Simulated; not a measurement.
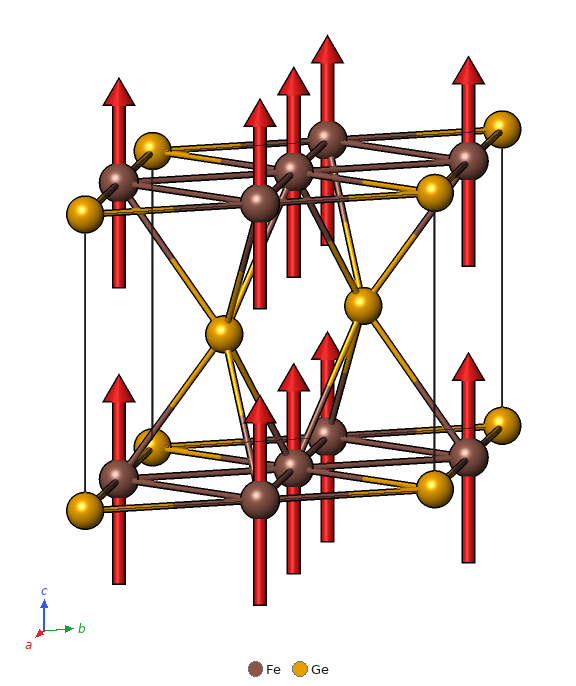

Structure drawing (ball-and-stick), viewed slightly off an axis. Thin lines show the simulation cell, with boundary atoms drawn in all their periodic places. Arrows are the site magnetic moments above 0.25 μB; longer means larger, and red and blue are up and down (without spin-orbit coupling the axis itself is arbitrary).

This is the state reached for FeGe. Theory: DFT PBEsol, scalar-relativistic, plane waves, PAW. Numerical settings: a 420 eV plane-wave basis, Brillouin-zone sampling on a 12×12×10 mesh, Gaussian smearing of 0.1 eV, collinear spins.

Describe the spin arrangement.

Ferromagnetic (within this cell). Site moments: 3 Fe +1.3 μB. The net spin moment of the whole cell is 3.8 μB.

The structure comes from a structure listed in the Materials Project. The geometry was optimised with DFT PBEsol, scalar-relativistic, plane waves, PAW.

Cost: a run of the PBEsol cell relaxation behind this (6 atoms in its input) took 5.8 min on one thread of Intel Xeon Platinum 8259CL (Skylake/Cascade Lake), with a peak memory of 1 GiB. The host was shared, and the program was a development build.
